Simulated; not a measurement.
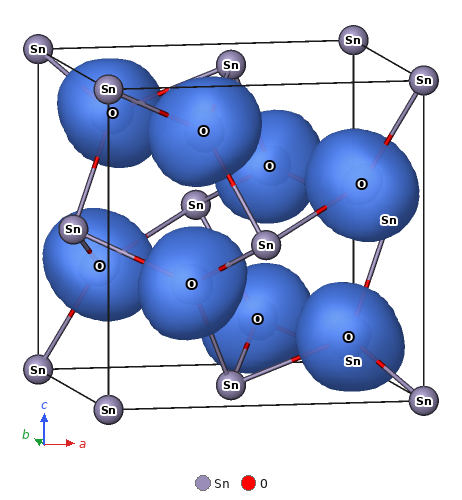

SnO$_{2}$. Isosurface of the ELF at 0.65 (blue), seen slightly off an axis. Core shells and regions of very low density are left out. Sticks mark near contacts.

Space group Pa-3; a structure from a database of computed crystals, not necessarily the ambient phase.

Computed with Kohn-Sham DFT of a periodic cell, LDA, built-in PAW.

Question: Where are the electrons localised?

Answer: At this value the surface marks out eight regions wrapped around O (the valence shell of each), counted in one cell of 12 atoms. Any copies at cell faces, edges or corners count once. Profiles from the grid: Sn–O (2.07 Å): the ELF peaks at about 0.80 in the valence shell of O, 0.6 Å from its nucleus, and is about 0.25 at the midpoint: no shared electron pair shows on this line.

Question: Does the calculation give a band gap?

Answer: It is gapped, with a Kohn–Sham gap of 1.1 eV on the k-point mesh (the band edges may lie off the mesh, which would make the gap smaller).

Time and hardware: a run of the LDA cell relaxation behind this (12 atoms in its input) took 14 s of wall time on 4 threads of Arm Neoverse V2, with a peak memory of 0.53 GiB. The host was shared with other jobs. The program was a development build.
